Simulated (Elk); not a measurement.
# Run report: InP, optical-spectrum calculation (part 2 of 2)

InP (2 atoms in the cell); DFT, PBE, all-electron APW+lo, Dirac cores, scalar-relativistic bands with second-variational spin-orbit coupling (Elk 11.2.3 (patched build)); R·Gmax 8, 9×9×9 k-mesh. The structure derives from an entry of the Crystallography Open Database. It belongs to a series of runs on one base structure; here: absorption at the P L2,3 edge.

Geometry of the input (Å; fractional positions):
```
0.0000  2.8550  2.8550
2.8550  0.0000  2.8550
2.8550  2.8550  0.0000
In 0.0000  0.0000  0.0000
P  0.5000  0.5000  0.5000
```

### INFO.OUT, continued
```
Moments :
 interstitial                :  -0.2484899717E-25  0.1450275182E-26 -0.1497218727E-25
 muffin-tins
  species : 1 (In)
   atom 1                    :  -0.1134035681E-23  0.7808778906E-23 -0.1062342420E-23
  species : 2 (P)
   atom 1                    :   0.5231461813E-25 -0.6359893280E-25  0.2209047381E-24
 total in muffin-tins        :  -0.1081721063E-23  0.7745179973E-23 -0.8414376822E-24
 total moment                :  -0.1106570060E-23  0.7746630248E-23 -0.8564098695E-24

┌─────────────────┐
│ Loop number : 2 │
└─────────────────┘

Energies :
 Fermi                       :     0.77635243551742E-01
 sum of occupied eigenvalues :     -3737.1717432102
 electron kinetic            :      6522.3460098510
 core electron kinetic       :      6216.2457548274
 Coulomb                     :     -12565.291211370
 Coulomb potential           :     -10019.848343066
 nuclear-nuclear             :     -632.12836608097
 electron-nuclear            :     -13858.475122033
 Hartree                     :      1925.3122767438
 Madelung                    :     -7555.3670398370
 xc potential                :     -239.66940999480
 xc effective B-field        :    -0.23409525797282E-11
 external B-field            :      0.0000000000000
 exchange                    :     -179.92104881837
 correlation                 :     -3.2229344648878
 electron entropic           :    -0.70572764602026E-02
 total energy                :     -6226.0962420789
 (external B-field energy excluded from total)

Charges :
 core                        :    34.00000000
 valence                     :    30.00000000
 interstitial                :    3.578274937
 muffin-tins (core leakage)
  species : 1 (In)
   atom 1                    :    47.03210817     (  0.1322035537E-03)
  species : 2 (P)
   atom 1                    :    13.38961689     (  0.2578314211E-04)
 total in muffin-tins        :    60.42172506
 total calculated charge     :    63.99949085
 total charge                :    64.00000000
 error                       :   0.5091524553E-03

Moments :
 interstitial                :   0.1444082669E-25  0.5559402919E-26 -0.1686584476E-25
 muffin-tins
  species : 1 (In)
   atom 1                    :   0.9487550930E-24 -0.4582322212E-23 -0.1503125133E-23
  species : 2 (P)
   atom 1                    :   0.9517270579E-25  0.1493539231E-24  0.5229833185E-25
 total in muffin-tins        :   0.1043927799E-23 -0.4432968289E-23 -0.1450826801E-23
 total moment                :   0.1058368625E-23 -0.4427408886E-23 -0.1467692646E-23

RMS change in Kohn-Sham potential (target) :   0.2253496593     (  0.1000000000E-05)
Absolute change in total energy (target)   :   0.3013070340     (  0.1000000000E-04)

[... loops left out ...]

┌──────────────────┐
│ Loop number : 16 │
└──────────────────┘

Energies :
 Fermi                       :     0.19381994907982
 sum of occupied eigenvalues :     -3732.1254081763
 electron kinetic            :      6523.8200918835
 core electron kinetic       :      6216.0543419535
 Coulomb                     :     -12565.987864726
 Coulomb potential           :     -10017.206056815
 nuclear-nuclear             :     -632.12836608097
 electron-nuclear            :     -13862.346347788
 Hartree                     :      1928.4868491426
 Madelung                    :     -7557.3848363186
 xc potential                :     -238.73944324510
 xc effective B-field        :    -0.27140458841471E-11
 external B-field            :      0.0000000000000
 exchange                    :     -179.96370773419
 correlation                 :     -3.2258639232074
 electron entropic           :    -0.82838765567976E-02
 total energy                :     -6225.3656283764
 (external B-field energy excluded from total)

Charges :
 core                        :    34.00000000
 valence                     :    30.00000000
 interstitial                :    3.563856037
 muffin-tins (core leakage)
  species : 1 (In)
   atom 1                    :    47.23508611     (  0.1272868101E-03)
  species : 2 (P)
   atom 1                    :    13.20105785     (  0.2587492966E-04)
 total in muffin-tins        :    60.43614396
 total calculated charge     :    63.99955333
 total charge                :    64.00000000
 error                       :   0.4466702787E-03

Moments :
 interstitial                :  -0.1295823866E-24  0.1817689816E-24 -0.1233711617E-24
 muffin-tins
  species : 1 (In)
   atom 1                    :  -0.9627877034E-24 -0.8794903758E-24 -0.7426700200E-23
  species : 2 (P)
   atom 1                    :   0.2496906943E-25  0.1451003221E-24 -0.2184515601E-24
 total in muffin-tins        :  -0.9378186339E-24 -0.7343900537E-24 -0.7645151760E-23
 total moment                :  -0.1067401021E-23 -0.5526210721E-24 -0.7768522922E-23

RMS change in Kohn-Sham potential (target) :   0.4882454833E-08 (  0.1000000000E-05)
Absolute change in total energy (target)   :   0.5336410140E-05 (  0.1000000000E-04)

Convergence targets achieved

┌──────────────────┐
│ Loop number : 17 │
└──────────────────┘

Energies :
 Fermi                       :     0.19381994997211
 sum of occupied eigenvalues :     -3732.1254080232
 electron kinetic            :      6523.8200920556
 core electron kinetic       :      6216.0543419336
 Coulomb                     :     -12565.987864675
 Coulomb potential           :     -10017.206056748
 nuclear-nuclear             :     -632.12836608097
 electron-nuclear            :     -13862.346347740
 Hartree                     :      1928.4868491452
 Madelung                    :     -7557.3848363015
 xc potential                :     -238.73944333124
 xc effective B-field        :    -0.27140470407145E-11
 external B-field            :      0.0000000000000
 exchange                    :     -179.96370773261
 correlation                 :     -3.2258639235428
 electron entropic           :    -0.82838765359931E-02
 total energy                :     -6225.3656281524
 (external B-field energy excluded from total)

Charges :
 core                        :    34.00000000
 valence                     :    30.00000000
 interstitial                :    3.563856041
 muffin-tins (core leakage)
  species : 1 (In)
   atom 1                    :    47.23508610     (  0.1272868086E-03)
  species : 2 (P)
   atom 1                    :    13.20105785     (  0.2587492914E-04)
 total in muffin-tins        :    60.43614396
 total calculated charge     :    63.99955333
 total charge                :    64.00000000
 error                       :   0.4466702843E-03

Moments :
 interstitial                :  -0.2115534823E-25 -0.9005496805E-26 -0.2122559930E-26
 muffin-tins
  species : 1 (In)
   atom 1                    :  -0.1920209765E-23  0.1122934273E-23  0.2078204098E-23
  species : 2 (P)
   atom 1                    :  -0.1242174439E-24 -0.4467421987E-26 -0.5316179849E-25
 total in muffin-tins        :  -0.2044427209E-23  0.1118466851E-23  0.2025042300E-23
 total moment                :  -0.2065582557E-23  0.1109461354E-23  0.2022919740E-23

┌──────────────────────────────┐
│ Self-consistent loop stopped │
└──────────────────────────────┘

Warning : the lowest level lies among the core levels :   -4.183079816      -4.038087850

Warning : core states of species 1 leak from the muffin-tin :   0.1272868086E-03

Wrote STATE.OUT
```

### File EVALCORE.OUT
```
Species :    1 (In), atom :    1
 n =  1, l =  0, k =  1 :   -1018.975814
 n =  2, l =  0, k =  1 :   -152.2304981
 n =  2, l =  1, k =  1 :   -141.9369055
 n =  2, l =  1, k =  2 :   -134.1868153
 n =  3, l =  0, k =  1 :   -28.60173357
 n =  3, l =  1, k =  1 :   -24.44841850
 n =  3, l =  1, k =  2 :   -23.04841941
 n =  3, l =  2, k =  2 :   -15.70514504
 n =  3, l =  2, k =  3 :   -15.41830141
 n =  4, l =  0, k =  1 :   -4.038087850

Species :    2 (P), atom :    1
 n =  1, l =  0, k =  1 :   -76.17105802
 n =  2, l =  0, k =  1 :   -5.980210473
```

### File LINENGY.OUT
```
Species : 1 (In), atom : 1
 APW functions :
  l = 0, energy derivative = 0 :   0.1500000000
  l = 1, energy derivative = 0 :   0.1500000000
  l = 2, energy derivative = 0 :   0.1500000000
  l = 3, energy derivative = 0 :   0.1500000000
  l = 4, energy derivative = 0 :   0.1500000000
  l = 5, energy derivative = 0 :   0.1500000000
  l = 6, energy derivative = 0 :   0.1500000000
  l = 7, energy derivative = 0 :   0.1500000000
  l = 8, energy derivative = 0 :   0.1500000000
  l = 9, energy derivative = 0 :   0.1500000000
  l = 10, energy derivative = 0 :   0.1500000000
 local-orbital functions :
  l.o. = 1, l = 0, energy derivative = 0 :   0.1500000000
  l.o. = 1, l = 0, energy derivative = 1 :   0.1500000000
  l.o. = 2, l = 1, energy derivative = 0 :   0.1500000000
  l.o. = 2, l = 1, energy derivative = 1 :   0.1500000000
  l.o. = 3, l = 2, energy derivative = 0 :   0.1500000000
  l.o. = 3, l = 2, energy derivative = 1 :   0.1500000000
  l.o. = 4, l = 1, energy derivative = 0 :   0.1500000000
  l.o. = 4, l = 1, energy derivative = 0 :   -2.512000564
  l.o. = 5, l = 2, energy derivative = 0 :   0.1500000000
  l.o. = 5, l = 2, energy derivative = 0 :  -0.3219111165

Species : 2 (P), atom : 1
 APW functions :
  l = 0, energy derivative = 0 :   0.1500000000
  l = 1, energy derivative = 0 :   0.1500000000
  l = 2, energy derivative = 0 :   0.1500000000
  l = 3, energy derivative = 0 :   0.1500000000
  l = 4, energy derivative = 0 :   0.1500000000
  l = 5, energy derivative = 0 :   0.1500000000
  l = 6, energy derivative = 0 :   0.1500000000
  l = 7, energy derivative = 0 :   0.1500000000
  l = 8, energy derivative = 0 :   0.1500000000
  l = 9, energy derivative = 0 :   0.1500000000
  l = 10, energy derivative = 0 :   0.1500000000
 local-orbital functions :
  l.o. = 1, l = 0, energy derivative = 0 :   0.1500000000
  l.o. = 1, l = 0, energy derivative = 1 :   0.1500000000
  l.o. = 2, l = 1, energy derivative = 0 :   0.1500000000
  l.o. = 2, l = 1, energy derivative = 1 :   0.1500000000
  l.o. = 3, l = 0, energy derivative = 0 :   0.1500000000
  l.o. = 3, l = 0, energy derivative = 0 :   0.1469561553
  l.o. = 4, l = 1, energy derivative = 0 :   0.1500000000
  l.o. = 4, l = 1, energy derivative = 0 :   -4.160718109
  l.o. = 5, l = 1, energy derivative = 0 :   0.1500000000
  l.o. = 5, l = 1, energy derivative = 1 :   0.1500000000
  l.o. = 5, l = 1, energy derivative = 2 :   0.1500000000
```

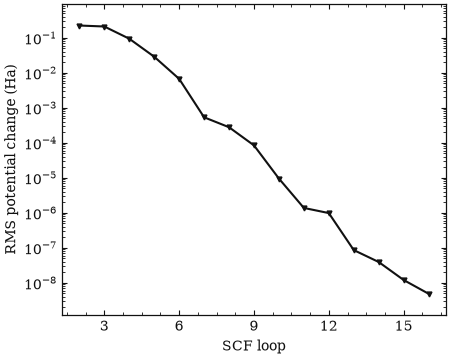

*Convergence of the self-consistent field: RMS potential change against the SCF loop.*

The residual falls at every step.

### Summary

| quantity | value |
| --- | --- |
| outcome | converged |
| space group (tolerance 0.01 Å) | Fm-3m (225) |
| total energy | −6225.365628 hartree |
| Fermi energy | 0.193820 hartree |
| wall time | 2.6 min |
| peak memory | 0.15 GiB |

### Notes

Warnings of the run: spin-orbit splittings by the second variation are low, by 9 per cent in xenon's p shell and 22 in radon's: local-orbitals by j (lorbdm 7 and 8, zora) mend levels alone; the lowest level lies among the core levels :   -4.183079816      -4.038087850 is it the species file's wish, or a core state in the basis a second time?; core states of species 1 leak from the muffin-tin.

Hardware used: one thread of Arm Neoverse V1. The host was shared with other jobs.
